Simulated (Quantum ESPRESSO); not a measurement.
Electronic-structure run, with input and output: FeSb2 (part 1 of 3)

- system: FeSb2 (Pnnm, 6 atoms in the cell)
- method: Kohn-Sham DFT of a periodic cell, PBEsol, GBRV 1.5 PBEsol, spin-polarised (Quantum ESPRESSO 7.5)

The structure derives from an entry of the Crystallography Open Database.

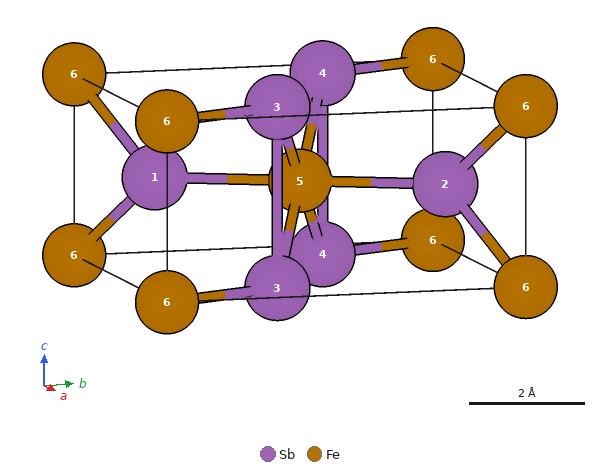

Figure 1. The structure (ball-and-stick view of the cell of the calculation, seen slightly off an axis; atoms are numbered from 1 in the order of the input). Near neighbours in the crystal (not all of them lie inside the picture): Sb has 3 Fe at 2.57 to 2.59 Å and 3 Sb at 2.88 to 3.19 Å; Fe has 6 Sb at 2.57 to 2.59 Å.

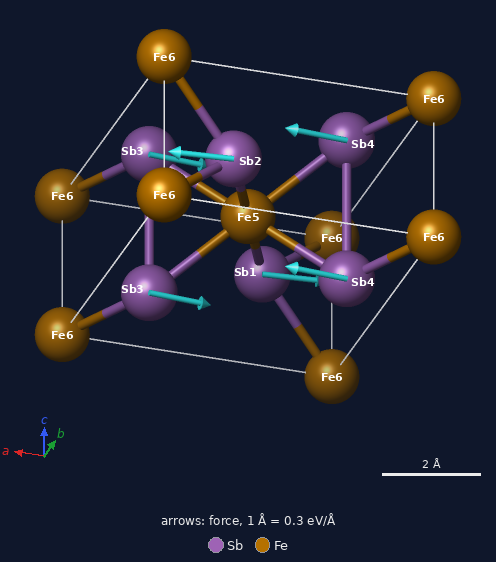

Figure 2. Forces on the atoms as teal arrows (ball-and-stick view of the cell of the calculation, seen at an oblique angle; atoms are numbered from 1 in the order of the input). The largest act on all 4 Sb atoms (0.42 eV/Å). The geometry is not a stationary point of this energy.

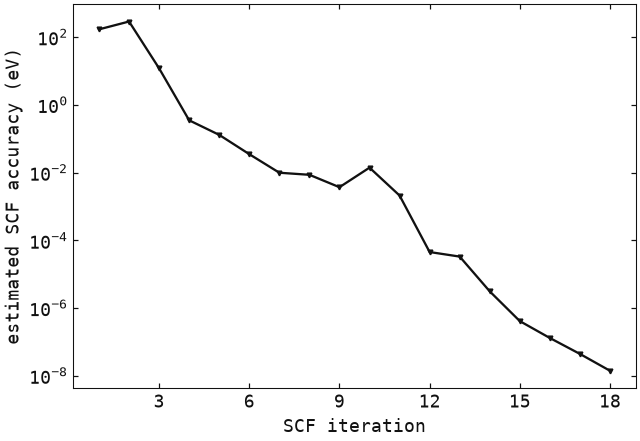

Figure 3. Convergence of the self-consistent field: estimated SCF accuracy against the iteration. The field takes 18 iterations in all.

The input that produced these results follows, with the program's output.

### Input file
```
&CONTROL
  calculation = 'scf'
  prefix = 'pwscf'
  outdir = './tmp'
  pseudo_dir = './pseudo'
  tprnfor = .true.
  tstress = .true.
  disk_io = 'low'
/
&SYSTEM
  ibrav = 0
  celldm(1) = 8
  nat = 6
  ntyp = 2
  ecutwfc = 56
  ecutrho = 448
  nbnd = 63
  occupations = 'smearing'
  smearing = 'fd'
  degauss = 0.00367493
  nspin = 2
  starting_magnetization(1) = 0
  starting_magnetization(2) = 0.1875
/
&ELECTRONS
  conv_thr = 1.2d-09
  electron_maxstep = 120
  mixing_beta = 0.3
/
ATOMIC_SPECIES
Sb   121.7600 sb_pbesol_v1.4.uspp.F.UPF
Fe    55.8450 fe_pbesol_v1.5.uspp.F.UPF
CELL_PARAMETERS alat
  1.3754844029620   0.0000000000000   0.0000000000000
  0.0000000000000   1.5408354388667   0.0000000000000
  0.0000000000000   0.0000000000000   0.7544731552568
ATOMIC_POSITIONS crystal
Sb     0.3118000000    0.1437000000    0.5000000000
Sb     0.6882000000    0.8563000000    0.5000000000
Sb     0.8118000000    0.3563000000    0.0000000000
Sb     0.1882000000    0.6437000000    0.0000000000
Fe     0.5000000000    0.5000000000    0.5000000000
Fe     0.0000000000    0.0000000000    0.0000000000
K_POINTS automatic
4 3 7 0 0 0
```

### File bands.in
```
&CONTROL
  calculation = 'bands'
  prefix = 'pwscf'
  outdir = './tmp'
  pseudo_dir = './pseudo'
  disk_io = 'low'
  verbosity = 'high'
/
&SYSTEM
  ibrav = 0
  celldm(1) = 8
  nat = 6
  ntyp = 2
  ecutwfc = 56
  ecutrho = 448
  nbnd = 63
  occupations = 'smearing'
  smearing = 'fd'
  degauss = 0.00367493
  nspin = 2
  starting_magnetization(1) = 0
  starting_magnetization(2) = 0.1875
/
&ELECTRONS
  conv_thr = 1d-08
  electron_maxstep = 120
  mixing_beta = 0.3
  diago_full_acc = .true.
  startingwfc = 'random'
/
ATOMIC_SPECIES
Sb   121.7600 sb_pbesol_v1.4.uspp.F.UPF
Fe    55.8450 fe_pbesol_v1.5.uspp.F.UPF
CELL_PARAMETERS alat
  1.3754844029620   0.0000000000000   0.0000000000000
  0.0000000000000   1.5408354388667   0.0000000000000
  0.0000000000000   0.0000000000000   0.7544731552568
ATOMIC_POSITIONS crystal
Sb     0.3118000000    0.1437000000    0.5000000000
Sb     0.6882000000    0.8563000000    0.5000000000
Sb     0.8118000000    0.3563000000    0.0000000000
Sb     0.1882000000    0.6437000000    0.0000000000
Fe     0.5000000000    0.5000000000    0.5000000000
Fe     0.0000000000    0.0000000000    0.0000000000
K_POINTS crystal
60
 0.0000000000  0.0000000000  0.0000000000 1
 0.0000000000  0.0000000000  0.0833333333 1
 0.0000000000  0.0000000000  0.1666666667 1
 0.0000000000  0.0000000000  0.2500000000 1
 0.0000000000  0.0000000000  0.3333333333 1
 0.0000000000  0.0000000000  0.4166666667 1
 0.0000000000  0.0000000000  0.5000000000 1
 0.1666666667  0.0000000000  0.5000000000 1
 0.3333333333  0.0000000000  0.5000000000 1
 0.5000000000  0.0000000000  0.5000000000 1
 0.5000000000  0.0000000000  0.4285714286 1
 0.5000000000  0.0000000000  0.3571428571 1
 0.5000000000  0.0000000000  0.2857142857 1
 0.5000000000  0.0000000000  0.2142857143 1
 0.5000000000  0.0000000000  0.1428571429 1
 0.5000000000  0.0000000000  0.0714285714 1
 0.5000000000  0.0000000000  0.0000000000 1
 0.3333333333  0.0000000000  0.0000000000 1
 0.1666666667  0.0000000000  0.0000000000 1
 0.0000000000  0.0000000000  0.0000000000 1
 0.0000000000  0.1666666667  0.0000000000 1
 0.0000000000  0.3333333333  0.0000000000 1
 0.0000000000  0.5000000000  0.0000000000 1
 0.0000000000  0.5000000000  0.0714285714 1
 0.0000000000  0.5000000000  0.1428571429 1
 0.0000000000  0.5000000000  0.2142857143 1
 0.0000000000  0.5000000000  0.2857142857 1
 0.0000000000  0.5000000000  0.3571428571 1
 0.0000000000  0.5000000000  0.4285714286 1
 0.0000000000  0.5000000000  0.5000000000 1
 0.1250000000  0.5000000000  0.5000000000 1
 0.2500000000  0.5000000000  0.5000000000 1
 0.3750000000  0.5000000000  0.5000000000 1
 0.5000000000  0.5000000000  0.5000000000 1
 0.5000000000  0.5000000000  0.4375000000 1
 0.5000000000  0.5000000000  0.3750000000 1
 0.5000000000  0.5000000000  0.3125000000 1
 0.5000000000  0.5000000000  0.2500000000 1
 0.5000000000  0.5000000000  0.1875000000 1
 0.5000000000  0.5000000000  0.1250000000 1
 0.5000000000  0.5000000000  0.0625000000 1
 0.5000000000  0.5000000000  0.0000000000 1
 0.3750000000  0.5000000000  0.0000000000 1
 0.2500000000  0.5000000000  0.0000000000 1
 0.1250000000  0.5000000000  0.0000000000 1
 0.0000000000  0.5000000000  0.0000000000 1
 0.5000000000  0.0000000000  0.0000000000 1
 0.5000000000  0.1250000000  0.0000000000 1
 0.5000000000  0.2500000000  0.0000000000 1
 0.5000000000  0.3750000000  0.0000000000 1
 0.5000000000  0.5000000000  0.0000000000 1
 0.0000000000  0.5000000000  0.5000000000 1
 0.0000000000  0.3333333333  0.5000000000 1
 0.0000000000  0.1666666667  0.5000000000 1
 0.0000000000  0.0000000000  0.5000000000 1
 0.5000000000  0.0000000000  0.5000000000 1
 0.5000000000  0.1250000000  0.5000000000 1
 0.5000000000  0.2500000000  0.5000000000 1
 0.5000000000  0.3750000000  0.5000000000 1
 0.5000000000  0.5000000000  0.5000000000 1
```

Launch command:
```bash
OMP_NUM_THREADS=1 mpirun -n 2 pw.x -nk 2 -in pw.in > pw.out
OMP_NUM_THREADS=1 mpirun -n 2 pw.x -nk 2 -in bands.in > bands.out
```

### What the program printed
```
This program is part of the open-source Quantum ESPRESSO suite
     for quantum simulation of materials; please cite
         "P. Giannozzi et al., J. Phys.:Condens. Matter 21 395502 (2009);
         "P. Giannozzi et al., J. Phys.:Condens. Matter 29 465901 (2017);
         "P. Giannozzi et al., J. Chem. Phys. 152 154105 (2020);
          URL
     in publications or presentations arising from this work. More details at

     Message from routine setup:
     using ibrav=0 with symmetry is DISCOURAGED, use correct ibrav instead

     K-points division:     npool     =       2
     Subspace diagonalization in iterative solution of the eigenvalue problem:
     a serial algorithm will be used

     G-vector sticks info
     --------------------
     sticks:   dense  smooth     PW     G-vecs:    dense   smooth      PW
     Sum        4821    2423    699               131145    46355    7157

     Using Slab Decomposition

     bravais-lattice index     =            0
     lattice parameter (alat)  =       8.0000  a.u.
     unit-cell volume          =     818.7017 (a.u.)^3
     number of atoms/cell      =            6
     number of atomic types    =            2
     number of electrons       =        92.00
     number of Kohn-Sham states=           63
     kinetic-energy cutoff     =      56.0000  Ry
     charge density cutoff     =     448.0000  Ry
     scf convergence threshold =      1.2E-09
     mixing beta               =       0.3000
     number of iterations used =            8  plain     mixing
     Exchange-correlation= SLA  PW   PSX  PSC
                           (   1   4  10   8   0   0   0)

     celldm(1)=   8.000000  celldm(2)=   0.000000  celldm(3)=   0.000000
     celldm(4)=   0.000000  celldm(5)=   0.000000  celldm(6)=   0.000000

     crystal axes: (cart. coord. in units of alat)
               a(1) = (   1.375484   0.000000   0.000000 )
               a(2) = (   0.000000   1.540835   0.000000 )
               a(3) = (   0.000000   0.000000   0.754473 )

     reciprocal axes: (cart. coord. in units 2 pi/alat)
               b(1) = (  0.727017  0.000000  0.000000 )
               b(2) = (  0.000000  0.648999  0.000000 )
               b(3) = (  0.000000  0.000000  1.325428 )

     PseudoPot. # 1 for Sb read from file:
     sb_pbesol_v1.4.uspp.F.UPF
     Pseudo is Ultrasoft + core correction, Zval = 15.0
     Generated by new atomic code, or converted to UPF format
     Using radial grid of  891 points,  6 beta functions with:
                l(1) =   0
                l(2) =   0
                l(3) =   1
                l(4) =   1
                l(5) =   2
                l(6) =   2
     Q(r) pseudized with  8 coefficients,  rinner =    1.350   1.350   1.350
                                                       1.350   1.350

     PseudoPot. # 2 for Fe read from file:
     fe_pbesol_v1.5.uspp.F.UPF
     Pseudo is Ultrasoft + core correction, Zval = 16.0
     Generated by new atomic code, or converted to UPF format
     Using radial grid of  861 points,  6 beta functions with:
                l(1) =   0
                l(2) =   0
                l(3) =   1
                l(4) =   1
                l(5) =   2
                l(6) =   2
     Q(r) pseudized with  8 coefficients,  rinner =    1.000   1.000   1.000
                                                       1.000   1.000

     atomic species   valence    mass     pseudopotential
     Sb               15.00   121.76000     Sb( 1.00)
     Fe               16.00    55.84500     Fe( 1.00)

     Starting magnetic structure
     atomic species   magnetization
     Sb              0.000
     Fe              0.188

      8 Sym. Ops., with inversion, found ( 4 have fractional translation)

   Cartesian axes

     site n.     atom                  positions (alat units)
         1        Sb     tau(   1) = (   0.4288760   0.2214181   0.3772366  )
         2        Sb     tau(   2) = (   0.9466084   1.3194174   0.3772366  )
         3        Sb     tau(   3) = (   1.1166182   0.5489997   0.0000000  )
         4        Sb     tau(   4) = (   0.2588662   0.9918358   0.0000000  )
         5        Fe     tau(   5) = (   0.6877422   0.7704177   0.3772366  )
         6        Fe     tau(   6) = (   0.0000000   0.0000000   0.0000000  )

     number of k points=    24  Fermi-Dirac smearing, width (Ry)=  0.0037
                       cart. coord. in units 2pi/alat
        k(    1) = (   0.0000000   0.0000000   0.0000000), wk =   0.0119048
        k(    2) = (   0.0000000   0.0000000   0.1893469), wk =   0.0238095
        k(    3) = (   0.0000000   0.0000000   0.3786938), wk =   0.0238095
        k(    4) = (   0.0000000   0.0000000   0.5680407), wk =   0.0238095
        k(    5) = (   0.0000000   0.2163329   0.0000000), wk =   0.0238095
        k(    6) = (   0.0000000   0.2163329   0.1893469), wk =   0.0476190
        k(    7) = (   0.0000000   0.2163329   0.3786938), wk =   0.0476190
        k(    8) = (   0.0000000   0.2163329   0.5680407), wk =   0.0476190
        k(    9) = (   0.1817542   0.0000000   0.0000000), wk =   0.0238095
        k(   10) = (   0.1817542   0.0000000   0.1893469), wk =   0.0476190
        k(   11) = (   0.1817542   0.0000000   0.3786938), wk =   0.0476190
        k(   12) = (   0.1817542   0.0000000   0.5680407), wk =   0.0476190
        k(   13) = (   0.1817542   0.2163329   0.0000000), wk =   0.0476190
        k(   14) = (   0.1817542   0.2163329   0.1893469), wk =   0.0952381
        k(   15) = (   0.1817542   0.2163329   0.3786938), wk =   0.0952381
        k(   16) = (   0.1817542   0.2163329   0.5680407), wk =   0.0952381
        k(   17) = (  -0.3635083   0.0000000   0.0000000), wk =   0.0119048
        k(   18) = (  -0.3635083   0.0000000   0.1893469), wk =   0.0238095
        k(   19) = (  -0.3635083   0.0000000   0.3786938), wk =   0.0238095
        k(   20) = (  -0.3635083   0.0000000   0.5680407), wk =   0.0238095
        k(   21) = (  -0.3635083   0.2163329   0.0000000), wk =   0.0238095
        k(   22) = (  -0.3635083   0.2163329   0.1893469), wk =   0.0476190
        k(   23) = (  -0.3635083   0.2163329   0.3786938), wk =   0.0476190
        k(   24) = (  -0.3635083   0.2163329   0.5680407), wk =   0.0476190

     Dense  grid:   131145 G-vectors     FFT dimensions: (  80,  90,  48)

     Smooth grid:    46355 G-vectors     FFT dimensions: (  54,  60,  30)

     Check: negative core charge=   -0.000010
     Generating pointlists ...
     new r_m :   0.2504 (alat units)  2.0030 (a.u.) for type    1
     new r_m :   0.2504 (alat units)  2.0030 (a.u.) for type    2

     Initial potential from superposition of free atoms

     starting charge      85.9999, renormalised to      92.0000
     Starting wfcs are   62 randomized atomic wfcs +    1 random wfcs

     Self-consistent Calculation

     iteration #  1     ecut=    56.00 Ry     beta= 0.30
     Davidson diagonalization with overlap
     ethr =  1.00E-02,  avg # of iterations =  6.2

     total energy              =   -1236.16046829 Ry
     estimated scf accuracy    <      12.58515795 Ry

     total magnetization       =     2.58 Bohr mag/cell
     absolute magnetization    =     4.15 Bohr mag/cell

     iteration #  2     ecut=    56.00 Ry     beta= 0.30
     Davidson diagonalization with overlap
     ethr =  1.00E-02,  avg # of iterations =  2.9

     total energy              =   -1237.18506018 Ry
     estimated scf accuracy    <      21.52748287 Ry

     total magnetization       =     0.29 Bohr mag/cell
     absolute magnetization    =     0.58 Bohr mag/cell

     iteration #  3     ecut=    56.00 Ry     beta= 0.30
     Davidson diagonalization with overlap
     ethr =  1.00E-02,  avg # of iterations =  2.0

     total energy              =   -1238.67314891 Ry
     estimated scf accuracy    <       0.86804221 Ry

     total magnetization       =     2.28 Bohr mag/cell
     absolute magnetization    =     3.99 Bohr mag/cell

     iteration #  4     ecut=    56.00 Ry     beta= 0.30
     Davidson diagonalization with overlap
     ethr =  9.44E-04,  avg # of iterations =  2.1

     total energy              =   -1238.81697482 Ry
     estimated scf accuracy    <       0.02589394 Ry

     total magnetization       =     2.06 Bohr mag/cell
     absolute magnetization    =     3.61 Bohr mag/cell

     iteration #  5     ecut=    56.00 Ry     beta= 0.30
     Davidson diagonalization with overlap
     ethr =  2.81E-05,  avg # of iterations =  6.3

     total energy              =   -1238.82093841 Ry
     estimated scf accuracy    <       0.00967537 Ry

     total magnetization       =     1.96 Bohr mag/cell
     absolute magnetization    =     3.41 Bohr mag/cell

     iteration #  6     ecut=    56.00 Ry     beta= 0.30
     Davidson diagonalization with overlap
     ethr =  1.05E-05,  avg # of iterations =  2.1

     total energy              =   -1238.82312569 Ry
     estimated scf accuracy    <       0.00259906 Ry

     total magnetization       =     1.87 Bohr mag/cell
     absolute magnetization    =     3.16 Bohr mag/cell

     iteration #  7     ecut=    56.00 Ry     beta= 0.30
     Davidson diagonalization with overlap
     ethr =  2.83E-06,  avg # of iterations =  3.7

     total energy              =   -1238.82405193 Ry
     estimated scf accuracy    <       0.00072627 Ry

     total magnetization       =     1.77 Bohr mag/cell
     absolute magnetization    =     2.92 Bohr mag/cell

     iteration #  8     ecut=    56.00 Ry     beta= 0.30
     Davidson diagonalization with overlap
     ethr =  7.89E-07,  avg # of iterations =  2.8

     total energy              =   -1238.82456506 Ry
     estimated scf accuracy    <       0.00062856 Ry

     total magnetization       =     1.66 Bohr mag/cell
     absolute magnetization    =     2.66 Bohr mag/cell

     iteration #  9     ecut=    56.00 Ry     beta= 0.30
     Davidson diagonalization with overlap
     ethr =  6.83E-07,  avg # of iterations =  2.0

     total energy              =   -1238.82475648 Ry
     estimated scf accuracy    <       0.00027480 Ry

     total magnetization       =     1.62 Bohr mag/cell
     absolute magnetization    =     2.56 Bohr mag/cell

     iteration # 10     ecut=    56.00 Ry     beta= 0.30
     Davidson diagonalization with overlap
     ethr =  2.99E-07,  avg # of iterations =  2.1

     total energy              =   -1238.82477991 Ry
     estimated scf accuracy    <       0.00101302 Ry

     total magnetization       =     1.58 Bohr mag/cell
     absolute magnetization    =     2.46 Bohr mag/cell

     iteration # 11     ecut=    56.00 Ry     beta= 0.30
     Davidson diagonalization with overlap
     ethr =  2.99E-07,  avg # of iterations =  2.0

     total energy              =   -1238.82489759 Ry
     estimated scf accuracy    <       0.00015516 Ry

     total magnetization       =     1.57 Bohr mag/cell
     absolute magnetization    =     2.44 Bohr mag/cell

     iteration # 12     ecut=    56.00 Ry     beta= 0.30
     Davidson diagonalization with overlap
     ethr =  1.69E-07,  avg # of iterations =  1.3

     total energy              =   -1238.82492329 Ry
     estimated scf accuracy    <       0.00000330 Ry

     total magnetization       =     1.55 Bohr mag/cell
     absolute magnetization    =     2.39 Bohr mag/cell

     iteration # 13     ecut=    56.00 Ry     beta= 0.30
     Davidson diagonalization with overlap
     ethr =  3.59E-09,  avg # of iterations =  2.6

     total energy              =   -1238.82492754 Ry
     estimated scf accuracy    <       0.00000242 Ry

     total magnetization       =     1.54 Bohr mag/cell
     absolute magnetization    =     2.37 Bohr mag/cell

     iteration # 14     ecut=    56.00 Ry     beta= 0.30
     Davidson diagonalization with overlap
     ethr =  2.63E-09,  avg # of iterations =  2.1

     total energy              =   -1238.82492812 Ry
     estimated scf accuracy    <       0.00000023 Ry
```

A run of the PBEsol band structure behind this (6 atoms in its input) took 11 min on 2 MPI ranks of Intel Xeon Platinum 8488C (Sapphire Rapids). The host was shared with other jobs.
